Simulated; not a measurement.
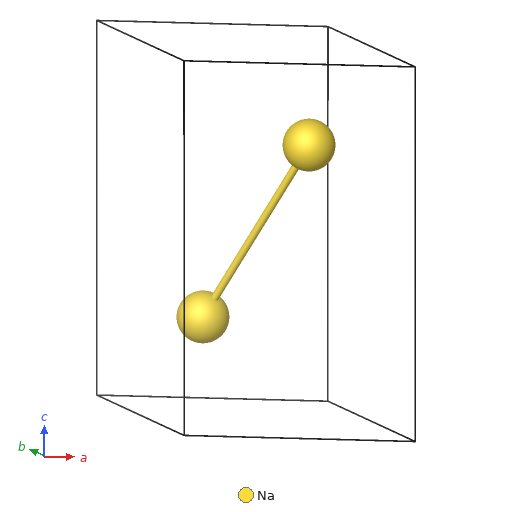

System: Na, space group P6_3/mmc (No. 194). The picture shows the conventional cell.

Starting cell:
```cif
data_structure
_symmetry_space_group_name_H-M 'P 1'
_symmetry_Int_Tables_number 1
_cell_length_a 3.7670
_cell_length_b 3.7670
_cell_length_c 6.1540
_cell_angle_alpha 90.000
_cell_angle_beta 90.000
_cell_angle_gamma 120.000
_cell_volume 75.63
loop_
_atom_site_label
_atom_site_type_symbol
_atom_site_fract_x
_atom_site_fract_y
_atom_site_fract_z
_atom_site_occupancy
Na1 Na 0.33333 0.66667 0.25000 1
Na2 Na 0.66667 0.33333 0.75000 1
```

One of the inputs:
```
crystal:
  lattice:
    - [3.767, 0.0, 0.0]
    - [-1.8835, 3.2623176961, 0.0]
    - [0.0, 0.0, 6.154]
  atoms:
    - { symbol: Na, position: [0.3333333333, 0.6666666667, 0.25] }
    - { symbol: Na, position: [0.6666666667, 0.3333333333, 0.75] }
basis:
  ecutwfc: 500
kpoints:
  mp_grid: { grid: [15, 15, 8] }
hamiltonian:
  xc: r2scan
scf:
  occupations: { method: gaussian, width: 0.1 }
output:
  forces: true
  stress: true
  eigenvalues: true
  write_density: true
  write_potential: true
  elf: true
  volumetric_format: npy
relax:
  adjacent_minimum: "off"
  f_tol: 0.005
  max_steps: 80
  cell: { stress_tol: 0.05 }
```

Run as:
```bash
dft run input.yaml --threads 1 --pin off --max-ram 2560MiB --backend cpu --events-out ev --progress --plain --runs-dir out
```

How it was computed, with an electronic-structure code: third-order Birch-Murnaghan fit to density functional energies at scaled volumes of the given relaxed cell, shape and atoms relaxed at each volume (as far as symmetry leaves them free); energies count from the fitted minimum; plane waves with PAW datasets, Γ-centred k mesh. Level: r2SCAN, no spin polarisation.

wave cutoff 500 eV; k mesh 15×15×8; occupations Gaussian; smearing width 0.1 eV.

Predict the energy above the minimum and pressure against volume. The volume takes the values 35.545, 36.679, 37.814, 38.948, 40.083 Å³/atom.

A third-order Birch–Murnaghan fit gives V0 = 37.76 Å³/atom, B0 = 7.64 GPa and B′ = 3.6. The energy above the minimum is 3.4 meV/atom at volume 35.545 Å³/atom and 3.1 meV/atom at 40.083 Å³/atom; the lowest computed point is at volume 37.814 Å³/atom (0.0 meV/atom). The pressure falls from 0.52 GPa at volume 35.545 Å³/atom to −0.41 GPa at 40.083 Å³/atom, and changes sign near 37.8 Å³/atom. The solid is metallic at every point.

```json
{"volume (Å³/atom)": "35.545", "energy above the minimum (meV/atom)": "3.4", "pressure (GPa)": "0.52"}
{"volume (Å³/atom)": "36.679", "energy above the minimum (meV/atom)": "0.8", "pressure (GPa)": "0.24"}
{"volume (Å³/atom)": "37.814", "energy above the minimum (meV/atom)": "0.0", "pressure (GPa)": "-0.01"}
{"volume (Å³/atom)": "38.948", "energy above the minimum (meV/atom)": "0.9", "pressure (GPa)": "-0.22"}
{"volume (Å³/atom)": "40.083", "energy above the minimum (meV/atom)": "3.1", "pressure (GPa)": "-0.41"}
```

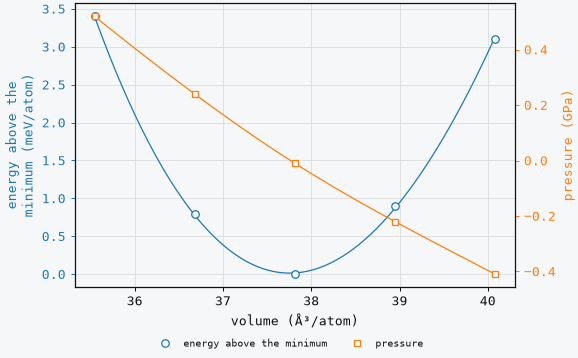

Wall times with 2 atoms in the input, where recorded: r2SCAN fixed-volume relaxation (4 runs), 19 to 22 s each; r2SCAN cell relaxation, 22 s. They ran on one thread of Intel Xeon Platinum 8488C (Sapphire Rapids). This isn't a like-for-like benchmark. The hosts were shared, so the times are rough. The program was a development build.
